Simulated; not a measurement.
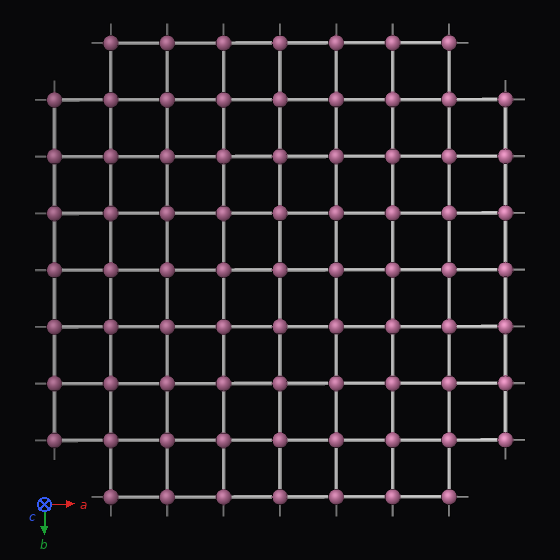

The picture shows a finite piece of the underlying net of a crystal structure, nodes on the atoms' positions. Nodes are coloured by topological kind. One layer is drawn. Edges to nodes outside the piece are drawn as stubs.

Question: Describe the net.

Answer: A uninodal 4-connected, two-periodic (layers) net. It is the sql net, known from the square lattice.

Question: Give point symbol and coordination sequence.

Answer: 4^4.6^2, sequence 4, 8, 12, 16.

Where the net comes from. The compound is Sr₂HfO₄ (space group I4/mmm, No. 139), taken as the input geometry of an electronic-structure calculation (not necessarily at equilibrium). Bonds are taken as Hf–O below 2.4 Å; Sr is left out of the net, as the electropositive filling of the structure. Atoms with one bond or none are removed and atoms with two bonds are replaced by edges, until no such atom is left. Hf is a 4-connected node. O(4c) becomes part of the edges. O(4e) drops out.

The PBE single point behind this (7 atoms in its input) took 7.9 s (wall time) on 2 threads of Intel Xeon Platinum 8488C (Sapphire Rapids), with a peak memory of 0.56 GiB. The host was shared with other jobs. The program was a development build.
